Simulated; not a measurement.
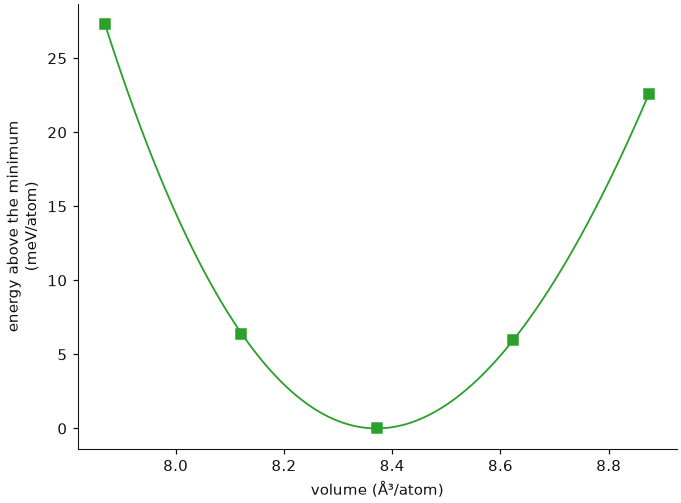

The picture above shows the energy above the minimum against volume.

Method: third-order Birch-Murnaghan fit to density functional energies at scaled volumes of the given relaxed cell, shape and atoms relaxed at each volume; energies count from the fitted minimum; plane waves with PAW datasets, Γ-centred k mesh. Level: PBEsol, no spin polarisation.

For which of these solids was it computed?
A. LiPt₂, Fd-3m (No. 227)
B. RbBH₄, C222 (No. 21)
C. TiB₂, P6/mmm (No. 191)

C, TiB₂: energy above the minimum from 0.0 meV/atom to 27.3 meV/atom, V0 8.371 Å³/atom, B0 263 GPa. The others give: RbBH₄, energy above the minimum from 0.0 meV/atom to 2.3 meV/atom, V0 12.85 Å³/atom, B0 14.6 GPa; LiPt₂, energy above the minimum from 0.0 meV/atom to 147.6 meV/atom, V0 16.53 Å³/atom, B0 154 GPa.

Cost: 18 of the runs behind this (inputs of 3 to 6 atoms) took 3.2 to 69 s of wall time each (median 11 s), on one thread of AMD EPYC (Zen 3) or Intel Xeon 6975P-C (Granite Rapids). The hosts were shared, so the times are rough. The program was a development build.
